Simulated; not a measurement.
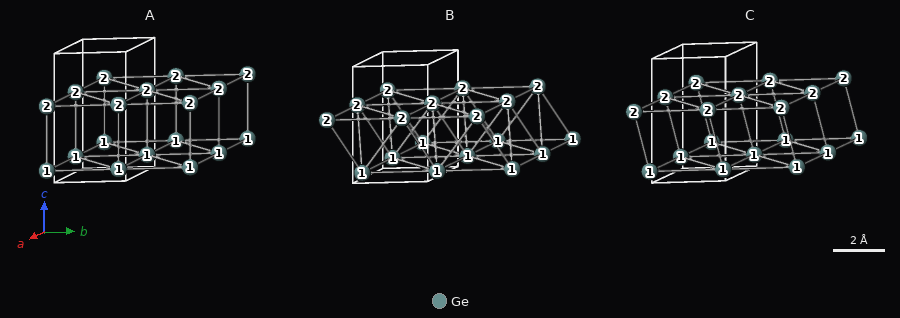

3 geometries from one relaxation of a crystal of Ge (set up in Cmcm), in shuffled order. The picture is a ball-and-stick view of the cell of the calculation, repeated 3 × 3 × 1 with one cell outlined, seen slightly off an axis.

The run lets cell and atoms move.

These are results of an electronic-structure code, Kohn-Sham DFT of a periodic cell, PBE with D3(BJ), built-in PAW, not measurements. (plane-wave cutoff 420 eV; k-point mesh 10 × 10 × 6; occupations fermi-dirac; smearing width 0.05 eV; no spin polarisation; cell and atoms relaxed; force threshold 0.01 eV/Å; at most 40 steps)

Order the frames from highest to lowest energy.

Answer. B, C, A. They are steps 0, 9, 24, at +73.0 meV per atom, +26.1 meV per atom relative to the last. After 19 accepted moves (24 points after the start) the energy has fallen by 73.0 meV per atom. The largest force component goes from 0.00069 to under 0.0001 eV/Å. The pressure goes from 1.04 to 0.01 GPa. The line search rejected the trial steps at points 12, 16, 18 of the run, counted from 0. The SCF was repeated twice at an unchanged geometry on a basis and grid sized afresh for the cell, which shifted the energy by 0.8 meV per atom at most. The largest moves relative to the cell, 0.82 Å, are those of Ge1 and Ge2. Ge1 goes along [1 −1 0]. The drawn cell changes as follows: a = b 2.991 → 2.858 Å (−4.5 %), c 4.728 → 5.235 Å (+10.7 %), γ 120.3° → 120.0°; the volume changes by +1.4 %. Among the contacts that change: Ge1–Ge2 2.924 → 3.875 Å, Ge1–Ge2 (another image) 2.928 → 2.618 Å, Ge1–Ge1 2.991 → 2.858 Å. Within 0.06 Å the space group is P6_3/mmc at the start and P6/mmm at the end; at a tighter tolerance it can be lower. Cost: 62 s on 2 threads of Arm Neoverse V1, on a shared host, peak memory 0.37 GiB.
